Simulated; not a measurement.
Here is a crystal structure:

```
CELL_PARAMETERS angstrom
3.81370 0.00000 0.00000
0.00000 3.81370 0.00000
0.00000 0.00000 4.88691
ATOMIC_POSITIONS crystal
Sn 0.00000 0.50000 0.23537
Sn 0.50000 0.00000 0.76463
O 0.50000 0.50000 0.00000
O 0.00000 0.00000 0.00000
```

Characterise the structure given above.

Answer. It has the composition SnO. The space group is P4/nmm (No. 129); the lattice is primitive tetragonal. The cell comprises 2 formula units: 2 Sn, 2 O. Each Sn atom is coordinated by four O at 2.23 Å. Each O is bonded to four Sn in a distorted tetrahedral arrangement at 2.23 Å. The contacts within bonding distance build SnO layers parallel to (001).

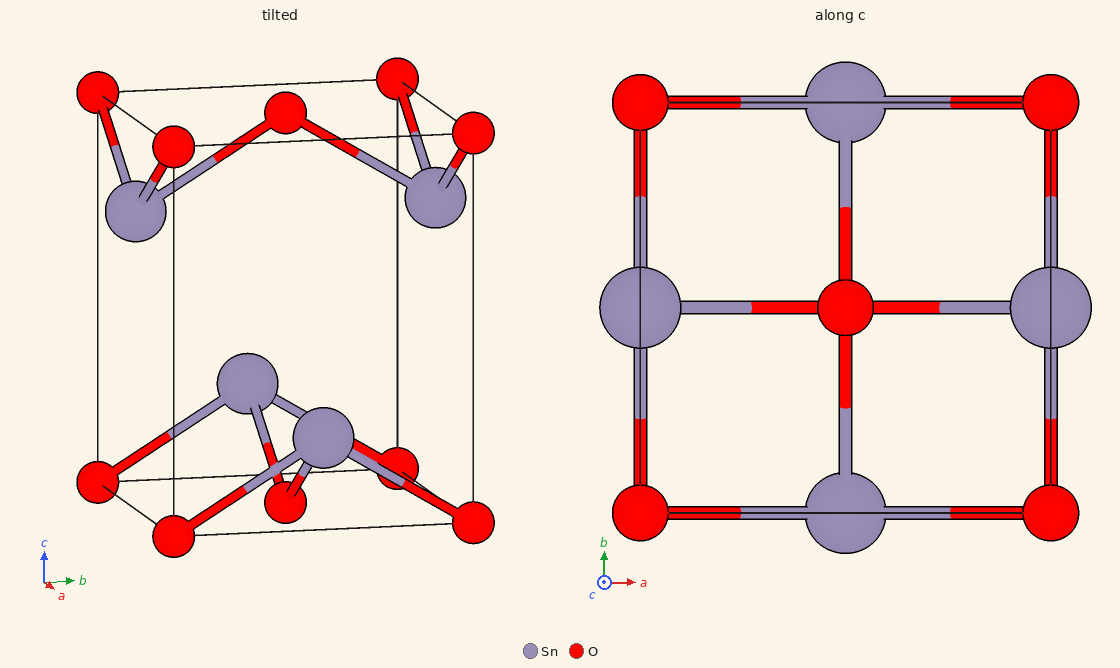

Crystal structure, ball-and-stick style, seen slightly off an axis and along the c axis. The box is the conventional unit cell; atoms on or close to its faces, edges and corners are drawn wherever they repeat. Colours: tin purple, oxygen red.

The initial geometry was a structure listed in the Materials Project. Earlier steps of the study, as a rule a relaxation of our own, may have changed the cell and positions, so they can lie some per cent off the listed ones. It was run through an electronic-structure code as a DFT input.

A run of the PBE single point behind this (4 atoms in its input) took 2.9 s of wall time on one thread of Intel Xeon Platinum 8375C (Ice Lake), with a peak memory of 0.4 GiB. Command: `dft run input.yaml --threads 1 --pin off --max-ram 2560MiB --backend cpu --events-out ev --progress --plain --runs-dir out`. The host was shared with other jobs. The program was a development build.
